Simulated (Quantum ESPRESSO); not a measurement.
## Run report: SnSe2, band-structure run (part 2 of 2)

SnSe2 (P-3m1, 3 atoms in the cell); Kohn-Sham DFT of a periodic cell, PBE, spin-orbit coupling, PseudoDojo 0.4 FR PBE standard, no spin polarisation (Quantum ESPRESSO 7.5); cutoff 1170.09 eV, 7×7×4 k-mesh, fermi-dirac of 0.05 eV. The structure derives from an entry of the Crystallography Open Database.

Geometry of the input (Å; fractional positions):
```
3.8110  0.0000  0.0000
-1.9055  3.3004  0.0000
0.0000  0.0000  6.1360
Sn 0.0000  0.0000  0.0000
Se 0.6667  0.3333  0.7510
Se 0.3333  0.6667  0.2490
```

The program's output, continued:
```
          k = 0.0000 0.3665 0.1725 (  7027 PWs)   bands (ev):

   -38.7980 -38.7980 -38.7980 -38.7980 -38.7474 -38.7474 -38.7472 -38.7472
   -37.9145 -37.9145 -37.9145 -37.9145 -37.8713 -37.8713 -37.8711 -37.8711
   -37.8496 -37.8496 -37.8494 -37.8494 -13.2886 -13.2886 -13.2708 -13.2708
   -12.2731 -12.2731 -12.2449 -12.2449 -12.2171 -12.2171  -4.5800  -4.5800
    -3.3539  -3.3539   2.2148   2.2148   5.0862   5.0862   6.1209   6.1209
     6.5279   6.5279   7.6917   7.6917   8.2275   8.2275   9.9171   9.9171
    12.9870  12.9870  14.4326  14.4326  15.0369  15.0369  15.5311  15.5311
    16.8613  16.8613  17.4578  17.4578  18.3512  18.3512  19.0243  19.0244

          k = 0.0000 0.3665-0.3450 (  7034 PWs)   bands (ev):

   -38.7980 -38.7980 -38.7980 -38.7980 -38.7474 -38.7474 -38.7473 -38.7473
   -37.9145 -37.9145 -37.9145 -37.9145 -37.8713 -37.8713 -37.8712 -37.8712
   -37.8495 -37.8495 -37.8495 -37.8495 -13.2886 -13.2886 -13.2708 -13.2708
   -12.2731 -12.2731 -12.2449 -12.2449 -12.2171 -12.2171  -4.4967  -4.4967
    -3.4858  -3.4858   2.3566   2.3566   4.8128   4.8128   6.4668   6.4668
     6.8147   6.8147   7.2671   7.2671   8.1146   8.1146  10.0868  10.0868
    13.0757  13.0757  14.2549  14.2549  14.5383  14.5383  15.2454  15.2454
    17.4985  17.4985  17.9935  17.9935  18.7359  18.7359  19.1889  19.1890

          k = 0.0000 0.5497 0.0000 (  7028 PWs)   bands (ev):

   -38.7979 -38.7979 -38.7979 -38.7979 -38.7474 -38.7474 -38.7472 -38.7472
   -37.9144 -37.9144 -37.9143 -37.9143 -37.8713 -37.8713 -37.8712 -37.8712
   -37.8495 -37.8495 -37.8494 -37.8494 -13.2908 -13.2908 -13.2702 -13.2702
   -12.2820 -12.2820 -12.2434 -12.2434 -12.2088 -12.2088  -3.9350  -3.9350
    -3.1568  -3.1568   1.5015   1.5015   4.1815   4.1815   5.5802   5.5802
     6.0061   6.0061   7.5316   7.5316   8.3035   8.3035   9.8064   9.8064
    12.4140  12.4140  14.0780  14.0780  14.1113  14.1113  15.7440  15.7440
    18.3776  18.3776  19.1016  19.1016  20.6776  20.6776  20.9002  20.9002

          k = 0.0000 0.5497 0.1725 (  7004 PWs)   bands (ev):

   -38.7980 -38.7980 -38.7979 -38.7979 -38.7474 -38.7474 -38.7473 -38.7473
   -37.9144 -37.9144 -37.9143 -37.9143 -37.8713 -37.8713 -37.8712 -37.8712
   -37.8495 -37.8495 -37.8494 -37.8494 -13.2908 -13.2908 -13.2702 -13.2702
   -12.2820 -12.2820 -12.2434 -12.2434 -12.2088 -12.2088  -3.8845  -3.8845
    -3.2041  -3.2041   1.3935   1.3935   4.0800   4.0800   5.9338   5.9338
     6.2074   6.2074   7.5966   7.5966   8.1106   8.1106   9.3924   9.3924
    12.6848  12.6848  14.4509  14.4509  14.6020  14.6020  14.9514  14.9514
    17.6475  17.6475  19.3076  19.3076  20.0602  20.0602  20.2918  20.2918

          k = 0.0000 0.5497-0.3450 (  6996 PWs)   bands (ev):

   -38.7979 -38.7979 -38.7979 -38.7979 -38.7473 -38.7473 -38.7473 -38.7473
   -37.9144 -37.9144 -37.9143 -37.9143 -37.8712 -37.8712 -37.8712 -37.8712
   -37.8495 -37.8495 -37.8494 -37.8494 -13.2908 -13.2908 -13.2703 -13.2703
   -12.2821 -12.2821 -12.2434 -12.2434 -12.2088 -12.2088  -3.8226  -3.8226
    -3.2699  -3.2699   1.3924   1.3924   3.7933   3.7933   6.0758   6.0758
     6.6359   6.6359   7.6218   7.6218   7.9584   7.9584   9.5281   9.5281
    12.8800  12.8800  13.5693  13.5693  14.5409  14.5409  14.9027  14.9027
    18.5263  18.5263  19.2893  19.2893  19.9485  19.9485  20.1021  20.1022

          k = 0.1587 0.2749 0.0000 (  7017 PWs)   bands (ev):

   -38.7981 -38.7981 -38.7980 -38.7980 -38.7475 -38.7475 -38.7472 -38.7472
   -37.9145 -37.9145 -37.9145 -37.9145 -37.8714 -37.8714 -37.8710 -37.8710
   -37.8497 -37.8497 -37.8494 -37.8494 -13.2879 -13.2879 -13.2710 -13.2710
   -12.2697 -12.2697 -12.2453 -12.2453 -12.2203 -12.2203  -4.8298  -4.8298
    -3.3075  -3.3075   2.4196   2.4196   5.3091   5.3091   5.5237   5.5237
     7.4146   7.4146   7.5714   7.5714   8.5519   8.5519  10.9163  10.9163
    13.1899  13.1899  13.4540  13.4540  14.2107  14.2107  15.5497  15.5497
    15.9073  15.9073  18.5103  18.5103  18.6897  18.6897  18.9332  18.9333

          k = 0.1587 0.2749 0.1725 (  7019 PWs)   bands (ev):

   -38.7981 -38.7981 -38.7980 -38.7980 -38.7474 -38.7474 -38.7472 -38.7472
   -37.9145 -37.9145 -37.9145 -37.9145 -37.8713 -37.8713 -37.8711 -37.8711
   -37.8496 -37.8496 -37.8494 -37.8494 -13.2879 -13.2879 -13.2710 -13.2710
   -12.2697 -12.2697 -12.2453 -12.2453 -12.2203 -12.2203  -4.7576  -4.7576
    -3.4380  -3.4380   2.5470   2.5470   5.3448   5.3448   5.7862   5.7862
     7.0701   7.0701   7.5608   7.5608   8.3592   8.3592  10.8529  10.8529
    13.0588  13.0588  13.7037  13.7037  14.5283  14.5283  15.3301  15.3301
    16.5284  16.5284  17.4430  17.4430  18.6476  18.6476  19.4507  19.4508

          k = 0.1587 0.2749-0.3450 (  7014 PWs)   bands (ev):

   -38.7981 -38.7981 -38.7980 -38.7980 -38.7474 -38.7474 -38.7473 -38.7473
   -37.9145 -37.9145 -37.9145 -37.9145 -37.8713 -37.8713 -37.8712 -37.8712
   -37.8496 -37.8496 -37.8495 -37.8495 -13.2879 -13.2879 -13.2710 -13.2710
   -12.2697 -12.2697 -12.2453 -12.2453 -12.2203 -12.2203  -4.6707  -4.6707
    -3.5808  -3.5808   2.6730   2.6730   5.4209   5.4209   6.0651   6.0651
     6.8579   6.8579   7.5955   7.5955   7.8798   7.8798  10.8418  10.8418
    12.9666  12.9666  14.3933  14.3933  14.4841  14.4841  15.1236  15.1236
    16.6688  16.6688  17.9112  17.9112  17.9773  17.9773  19.6091  19.6096

          k = 0.1587 0.4581 0.0000 (  7004 PWs)   bands (ev):

   -38.7980 -38.7980 -38.7979 -38.7979 -38.7474 -38.7474 -38.7472 -38.7472
   -37.9144 -37.9144 -37.9144 -37.9144 -37.8713 -37.8713 -37.8711 -37.8711
   -37.8495 -37.8495 -37.8494 -37.8494 -13.2880 -13.2880 -13.2720 -13.2720
   -12.2755 -12.2755 -12.2467 -12.2467 -12.2131 -12.2131  -4.1611  -4.1611
    -3.1146  -3.1146   1.7564   1.7564   4.4946   4.4946   5.2296   5.2296
     6.2245   6.2245   7.3071   7.3071   8.0772   8.0772  10.3710  10.3710
    13.5846  13.5846  13.9325  13.9325  14.8736  14.8736  15.2899  15.2899
    16.6131  16.6131  18.6715  18.6715  19.9715  19.9715  20.1325  20.1325

          k = 0.1587 0.4581 0.1725 (  7009 PWs)   bands (ev):

   -38.7980 -38.7980 -38.7979 -38.7979 -38.7474 -38.7474 -38.7472 -38.7472
   -37.9144 -37.9144 -37.9144 -37.9144 -37.8713 -37.8713 -37.8711 -37.8711
   -37.8495 -37.8495 -37.8494 -37.8494 -13.2881 -13.2881 -13.2720 -13.2720
   -12.2756 -12.2756 -12.2467 -12.2467 -12.2131 -12.2131  -4.1017  -4.1017
    -3.1904  -3.1904   1.7030   1.7030   4.5487   4.5487   5.2445   5.2445
     6.4710   6.4710   7.0262   7.0262   8.2575   8.2575  10.2733  10.2733
    13.4911  13.4911  14.0033  14.0033  15.1652  15.1652  15.4402  15.4402
    16.4582  16.4582  18.3010  18.3010  18.4053  18.4053  20.7683  20.7684

          k = 0.1587 0.4581-0.3450 (  7000 PWs)   bands (ev):

   -38.7980 -38.7980 -38.7979 -38.7979 -38.7473 -38.7473 -38.7473 -38.7473
   -37.9144 -37.9144 -37.9144 -37.9144 -37.8712 -37.8712 -37.8712 -37.8712
   -37.8495 -37.8495 -37.8494 -37.8494 -13.2881 -13.2881 -13.2721 -13.2721
   -12.2756 -12.2756 -12.2467 -12.2467 -12.2131 -12.2131  -4.0303  -4.0303
    -3.2827  -3.2827   1.7465   1.7465   4.2621   4.2621   5.4478   5.4478
     6.2504   6.2504   7.7592   7.7592   7.9583   7.9583  10.4731  10.4731
    13.2832  13.2832  14.1705  14.1705  14.4257  14.4257  15.1873  15.1873
    17.2388  17.2388  18.0340  18.0340  18.2689  18.2689  19.9925  19.9925

          k = 0.1587 0.6413 0.0000 (  7012 PWs)   bands (ev):

   -38.7979 -38.7979 -38.7979 -38.7979 -38.7473 -38.7473 -38.7473 -38.7473
   -37.9143 -37.9143 -37.9143 -37.9143 -37.8713 -37.8713 -37.8712 -37.8712
   -37.8495 -37.8495 -37.8494 -37.8494 -13.2887 -13.2887 -13.2721 -13.2721
   -12.2787 -12.2787 -12.2469 -12.2469 -12.2095 -12.2095  -3.6530  -3.6530
    -3.1803  -3.1803   1.2909   1.2909   4.2703   4.2703   5.3453   5.3453
     5.7508   5.7508   7.3180   7.3180   7.5365   7.5365  10.1081  10.1081
    13.5131  13.5131  13.8089  13.8089  14.9295  14.9295  15.8222  15.8222
    18.0606  18.0606  18.9210  18.9210  20.4714  20.4714  20.6049  20.6049

          k = 0.1587 0.6413 0.1725 (  7015 PWs)   bands (ev):

   -38.7979 -38.7979 -38.7979 -38.7979 -38.7473 -38.7473 -38.7473 -38.7473
   -37.9143 -37.9143 -37.9143 -37.9143 -37.8713 -37.8713 -37.8712 -37.8712
   -37.8495 -37.8495 -37.8494 -37.8494 -13.2887 -13.2887 -13.2721 -13.2721
   -12.2788 -12.2788 -12.2470 -12.2470 -12.2095 -12.2095  -3.6151  -3.6151
    -3.2074  -3.2074   1.2610   1.2610   4.0268   4.0268   5.1895   5.1895
     6.0139   6.0139   7.4206   7.4206   7.9631   7.9631  10.1391  10.1391
    13.3730  13.3730  14.1031  14.1031  14.6229  14.6229  14.9473  14.9473
    18.1078  18.1078  19.0875  19.0875  19.4307  19.4307  20.7359  20.7360

          k = 0.1587 0.6413-0.3450 (  7028 PWs)   bands (ev):

   -38.7979 -38.7979 -38.7979 -38.7979 -38.7473 -38.7473 -38.7473 -38.7473
   -37.9143 -37.9143 -37.9143 -37.9143 -37.8712 -37.8712 -37.8712 -37.8712
   -37.8494 -37.8494 -37.8494 -37.8494 -13.2888 -13.2888 -13.2721 -13.2721
   -12.2788 -12.2788 -12.2470 -12.2470 -12.2095 -12.2095  -3.5700  -3.5700
    -3.2417  -3.2417   1.2324   1.2324   3.8231   3.8231   5.1702   5.1702
     6.0000   6.0000   7.9207   7.9207   8.1483   8.1483  10.1695  10.1695
    13.2118  13.2118  13.9259  13.9259  14.1900  14.1900  15.1048  15.1048
    17.1754  17.1754  19.5399  19.5399  19.6985  19.6985  20.0770  20.0770

          k = 0.3174 0.5497 0.0000 (  7009 PWs)   bands (ev):

   -38.7979 -38.7979 -38.7979 -38.7979 -38.7473 -38.7473 -38.7473 -38.7473
   -37.9143 -37.9143 -37.9143 -37.9143 -37.8713 -37.8713 -37.8712 -37.8712
   -37.8495 -37.8495 -37.8494 -37.8494 -13.2848 -13.2848 -13.2754 -13.2754
   -12.2703 -12.2703 -12.2545 -12.2545 -12.2116 -12.2116  -3.5622  -3.5622
    -3.1393  -3.1393   1.2116   1.2116   4.6016   4.6016   4.9430   4.9430
     5.6348   5.6348   6.7838   6.7838   7.4497   7.4497  10.1154  10.1154
    14.7897  14.7897  15.1636  15.1636  15.4632  15.4632  15.6588  15.6588
    16.4540  16.4540  18.0074  18.0074  20.1147  20.1147  20.5055  20.5055

          k = 0.3174 0.5497 0.1725 (  7010 PWs)   bands (ev):

   -38.7979 -38.7979 -38.7979 -38.7979 -38.7473 -38.7473 -38.7473 -38.7473
   -37.9143 -37.9143 -37.9143 -37.9143 -37.8713 -37.8713 -37.8712 -37.8712
   -37.8494 -37.8494 -37.8494 -37.8494 -13.2848 -13.2848 -13.2754 -13.2754
   -12.2704 -12.2704 -12.2546 -12.2546 -12.2116 -12.2116  -3.5294  -3.5294
    -3.1629  -3.1629   1.2326   1.2326   4.3405   4.3405   4.7668   4.7668
     5.4099   5.4099   7.3028   7.3028   7.9570   7.9570  10.5667  10.5667
    13.7012  13.7012  14.5128  14.5128  15.2821  15.2821  15.9398  15.9398
    16.5850  16.5850  18.3360  18.3360  18.8574  18.8574  20.1143  20.1147

          k = 0.3174 0.5497-0.3450 (  7004 PWs)   bands (ev):

   -38.7979 -38.7979 -38.7979 -38.7979 -38.7473 -38.7473 -38.7473 -38.7473
   -37.9143 -37.9143 -37.9143 -37.9143 -37.8713 -37.8713 -37.8712 -37.8712
   -37.8494 -37.8494 -37.8494 -37.8494 -13.2848 -13.2848 -13.2755 -13.2755
   -12.2705 -12.2705 -12.2546 -12.2546 -12.2115 -12.2115  -3.4908  -3.4908
    -3.1923  -3.1923   1.2538   1.2538   4.1937   4.1937   4.5439   4.5439
     5.2273   5.2273   8.0414   8.0414   8.2525   8.2525  11.0187  11.0187
    13.1317  13.1317  13.6821  13.6821  14.8159  14.8159  16.4791  16.4791
    17.0729  17.0729  17.1598  17.1598  18.4065  18.4065  20.2730  20.2730

          k = 0.0000 0.1832-0.1725 (  7032 PWs)   bands (ev):

   -38.7982 -38.7982 -38.7981 -38.7981 -38.7475 -38.7475 -38.7472 -38.7472
   -37.9146 -37.9146 -37.9146 -37.9146 -37.8714 -37.8714 -37.8710 -37.8710
   -37.8497 -37.8497 -37.8494 -37.8494 -13.2888 -13.2888 -13.2695 -13.2695
   -12.2679 -12.2679 -12.2418 -12.2418 -12.2251 -12.2251  -5.1416  -5.1416
    -3.6667  -3.6667   2.8823   2.8823   6.1448   6.1448   7.0242   7.0242
     7.2927   7.2927   8.1071   8.1071   8.5053   8.5053  11.0565  11.0565
    12.2171  12.2171  13.3099  13.3099  13.5591  13.5591  15.7192  15.7192
    16.9011  16.9011  17.8753  17.8753  18.0704  18.0704  18.8693  18.8694

          k = 0.0000 0.3665-0.1725 (  7027 PWs)   bands (ev):

   -38.7980 -38.7980 -38.7980 -38.7980 -38.7474 -38.7474 -38.7472 -38.7472
   -37.9145 -37.9145 -37.9145 -37.9145 -37.8713 -37.8713 -37.8711 -37.8711
   -37.8496 -37.8496 -37.8494 -37.8494 -13.2886 -13.2886 -13.2708 -13.2708
   -12.2731 -12.2731 -12.2448 -12.2448 -12.2171 -12.2171  -4.5810  -4.5810
    -3.3580  -3.3580   2.4037   2.4037   4.5441   4.5441   6.0523   6.0523
     6.5105   6.5105   8.1473   8.1473   8.4075   8.4075  10.4485  10.4485
    12.6276  12.6276  13.8703  13.8703  14.1928  14.1928  14.9148  14.9148
    17.5780  17.5780  18.4909  18.4909  19.1281  19.1281  19.8035  19.8043

          k = 0.0000 0.5497-0.1725 (  7004 PWs)   bands (ev):

   -38.7979 -38.7979 -38.7979 -38.7979 -38.7473 -38.7473 -38.7473 -38.7473
   -37.9144 -37.9144 -37.9143 -37.9143 -37.8713 -37.8713 -37.8712 -37.8712
   -37.8495 -37.8495 -37.8494 -37.8494 -13.2908 -13.2908 -13.2702 -13.2702
   -12.2820 -12.2820 -12.2434 -12.2434 -12.2088 -12.2088  -3.8830  -3.8830
    -3.2123  -3.2123   1.4966   1.4966   3.8699   3.8699   5.8329   5.8329
     6.1350   6.1350   7.9222   7.9222   8.2023   8.2023   9.5977   9.5977
    12.5739  12.5739  13.9101  13.9101  14.4271  14.4271  14.7121  14.7121
    18.4511  18.4511  19.6825  19.6825  20.5387  20.5388  21.0591  21.0594

          k =-0.1587 0.4581-0.1725 (  7009 PWs)   bands (ev):

   -38.7980 -38.7980 -38.7979 -38.7979 -38.7474 -38.7474 -38.7473 -38.7473
   -37.9144 -37.9144 -37.9144 -37.9144 -37.8713 -37.8713 -37.8712 -37.8712
   -37.8495 -37.8495 -37.8494 -37.8494 -13.2881 -13.2881 -13.2720 -13.2720
   -12.2756 -12.2756 -12.2467 -12.2467 -12.2131 -12.2131  -4.1016  -4.1016
    -3.1951  -3.1951   1.8004   1.8004   4.1935   4.1935   5.5786   5.5786
     6.0214   6.0214   7.4373   7.4373   8.2884   8.2884  10.5916  10.5916
    13.1056  13.1056  14.0730  14.0730  14.3607  14.3607  15.1929  15.1929
    17.1032  17.1032  18.6647  18.6647  19.4066  19.4067  19.9849  19.9849

     the Fermi energy is     9.0305 ev

!    total energy              =    -642.45949043 Ry
     estimated scf accuracy    <          9.0E-11 Ry
     smearing contrib. (-TS)   =      -0.00000306 Ry
     internal energy E=F+TS    =    -642.45948737 Ry

     The total energy is F=E-TS. E is the sum of the following terms:
     one-electron contribution =    -352.59602972 Ry
     hartree contribution      =     192.19334521 Ry
     xc contribution           =    -141.00878864 Ry
     ewald contribution        =    -341.04801423 Ry

     convergence has been achieved in   9 iterations

     Forces acting on atoms (cartesian axes, Ry/au):

     atom    1 type  1   force =     0.00000000    0.00000000    0.00000000
     atom    2 type  2   force =     0.00000000    0.00000000   -0.03210197
     atom    3 type  2   force =    -0.00000000    0.00000000    0.03210197

     Total force =     0.045399     Total SCF correction =     0.000004

     Computing stress (Cartesian axis) and pressure

          total   stress  (Ry/bohr**3)                   (kbar)     P=       58.56
   0.00036776   0.00000000  -0.00000000           54.10        0.00       -0.00
   0.00000000   0.00036776  -0.00000000            0.00       54.10       -0.00
   0.00000000   0.00000000   0.00045871            0.00        0.00       67.48

=------------------------------------------------------------------------------=
   JOB DONE.
=------------------------------------------------------------------------------=
```

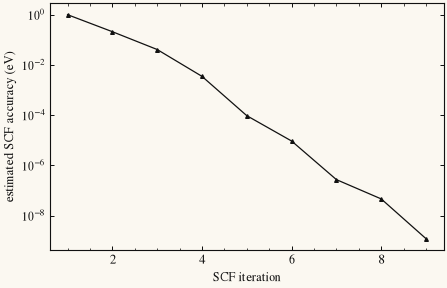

Fig. 1: Convergence of the self-consistent field: estimated SCF accuracy against the iteration. The field takes 9 iterations in all.

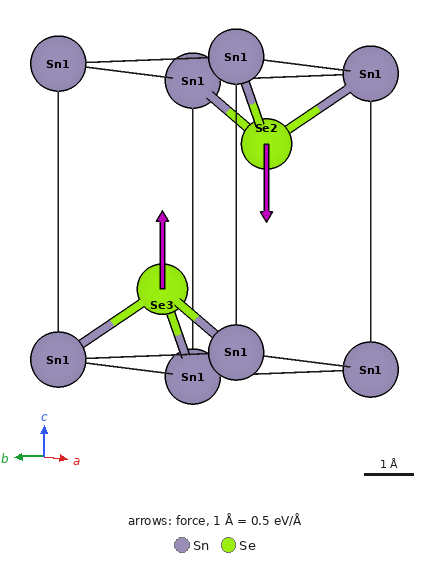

Fig. 2: Forces on the atoms as pink arrows (ball-and-stick view of the cell of the calculation, seen at an oblique angle; atoms are numbered from 1 in the order of the input). The largest act on Se2, Se3 (0.83 eV/Å). The geometry is not a stationary point of this energy.

Key numbers:

```json
{"quantity": "outcome", "value": "converged"}
{"quantity": "space group (tolerance 0.01 Å)", "value": "P-3m1 (164)"}
{"quantity": "electrons treated", "value": "46"}
{"quantity": "free energy", "value": "−8741.1067 eV"}
{"quantity": "Fermi energy of the self-consistent step", "value": "9.030 eV"}
{"quantity": "gap on the k-point mesh", "value": "0.74 eV"}
{"quantity": "gap on the band path", "value": "0.71 eV"}
{"quantity": "pressure", "value": "5.86 GPa"}
{"quantity": "largest force (length of the vector)", "value": "0.825 eV/Å"}
{"quantity": "wall time", "value": "25 min"}
{"quantity": "peak memory", "value": "0.93 GiB"}
```

Notes:

The cell is under a pressure of 5.9 GPa at this level, so it is not at its volume of zero pressure.

Hardware: one thread of Arm Neoverse V2. The host was shared with other jobs.
